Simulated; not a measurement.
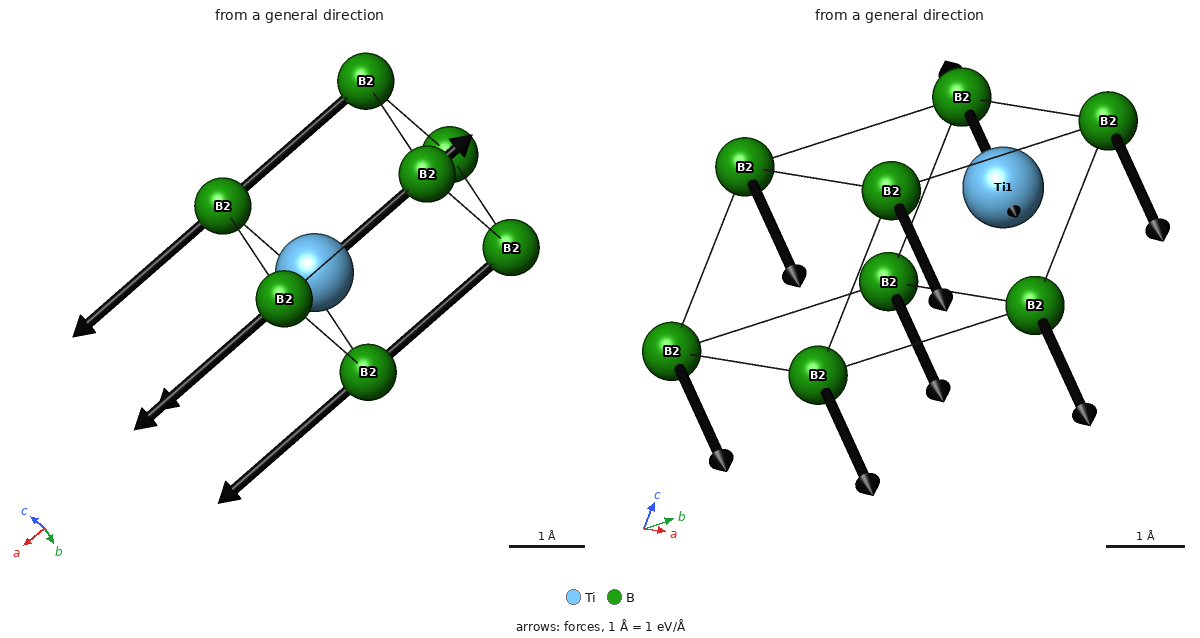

An orthographic spheres-only view of the structure, from two general directions. The lines enclose the simulation cell; boundary atoms appear with their images. The arrows are the computed forces on the atoms.

System: TiB. All computed values are from DFT PBEsol, scalar-relativistic, plane waves, PAW. Settings: a basis cut at 420 eV, a 20×20×20 k-point grid, Gaussian smearing of 0.15 eV, no spin polarisation.

Question: Is the structure at rest?

Answer: No. The atoms still feel forces of up to about 2.3 eV/Å, far above a usual threshold of 0.01 to 0.03 eV/Å.

Question: Identify the atom with the maximum force.

Answer: Ti1 and B2, about 2.3 eV/Å.

The structure was taken from a structure as deposited in the Crystallography Open Database. The cell was then strained or its atoms displaced on purpose. It was run through an electronic-structure code as a DFT input.

The PBEsol single point behind this (2 atoms in its input) took 21 s (wall time) on one thread of Arm Neoverse V2, with a peak memory of 0.49 GiB. The host was shared with other jobs. The program was a development build.
